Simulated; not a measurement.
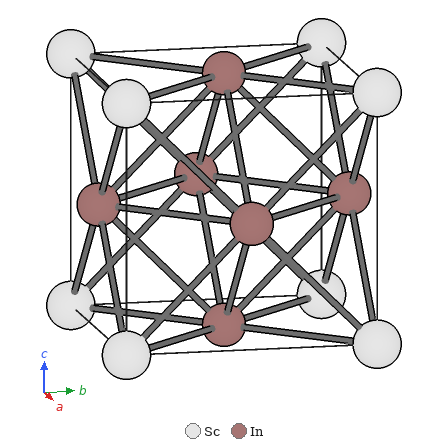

System: ScIn₃, space group Pm-3m (No. 221). The picture shows the conventional cell.

Structure:
```cif
data_structure
_symmetry_space_group_name_H-M 'P 1'
_symmetry_Int_Tables_number 1
_cell_length_a 4.4600
_cell_length_b 4.4600
_cell_length_c 4.4600
_cell_angle_alpha 90.000
_cell_angle_beta 90.000
_cell_angle_gamma 90.000
_cell_volume 88.72
loop_
_atom_site_label
_atom_site_type_symbol
_atom_site_fract_x
_atom_site_fract_y
_atom_site_fract_z
_atom_site_occupancy
Sc1 Sc 0.00000 0.00000 0.00000 1
In1 In 0.00000 0.50000 0.50000 1
In2 In 0.50000 0.00000 0.50000 1
In3 In 0.50000 0.50000 0.00000 1
```

Input of one of the runs behind the figure:
```
crystal:
  lattice:
    - [4.4895372846, 0.0, 0.0]
    - [0.0, 4.4895372846, 0.0]
    - [0.0, 0.0, 4.4895372846]
  atoms:
    - { symbol: Sc, position: [0.0, 0.0, 0.0] }
    - { symbol: In, position: [0.0, 0.5, 0.5] }
    - { symbol: In, position: [0.5, 0.0, 0.5] }
    - { symbol: In, position: [0.5, 0.5, 0.0] }
kpoints:
  mp_grid: { grid: [8, 8, 8] }
scf:
  occupations: { method: fermi_dirac, width: 0.08 }
hamiltonian:
  xc: pbesol
  pseudopotentials: { kind: paw }
output:
  forces: true
  stress: true
  eigenvalues: true
  efg: { contact_densities: true }
  write_density: true
  write_potential: true
  elf: true
  volumetric_format: npy
```

Run as:
```bash
dft run input.yaml --threads 1 --pin off --max-ram 4096MiB --backend cpu --events-out ev --progress --plain --runs-dir out
```

How it was computed, with an electronic-structure code: periodic Kohn-Sham DFT of a crystal at fixed atoms, scaled to the stated factor times the given cell; pressure positive in compression. Level: PBEsol.

- method: frozen-core PAW
- relativity: scalar
- k mesh: 8×8×8
- occupations: Fermi–Dirac
- smearing width: 0.08 eV
- wave cutoff: 420 eV
- PAW set: soft_2

V(given) is 22.18 Å³/atom.

What does the calculation give for the pressure and largest field gradient Vzz against V/V(given)? The V/V(given) takes the values 0.96, 0.99, 1.02, 1.06.

The pressure falls from 2.569 GPa at V/V(given) 0.96 to −3.549 GPa at 1.06, and changes sign near 1.00. The largest field gradient Vzz falls from 10.548 1e21 V/m² at V/V(given) 0.96 to 9.596 1e21 V/m² at 1.06.

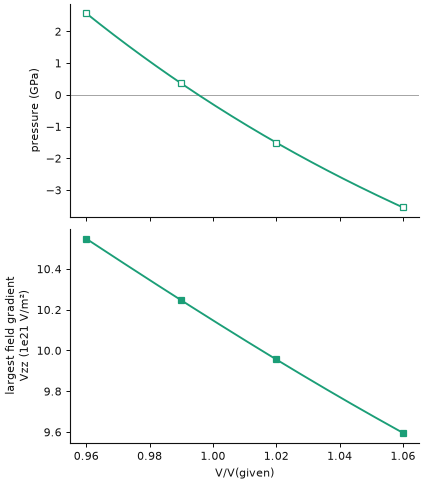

Caveats: PAW files made with PBE; field gradient without spin-orbit coupling on heavy atoms; no gap: field gradients move with the k mesh.

Cost: 4 timed runs behind this (inputs of 4 atoms) took 6 to 7.8 s of wall time each, on one thread of Intel Xeon Platinum 8488C (Sapphire Rapids). The hosts were shared with other jobs. The program was a development build.
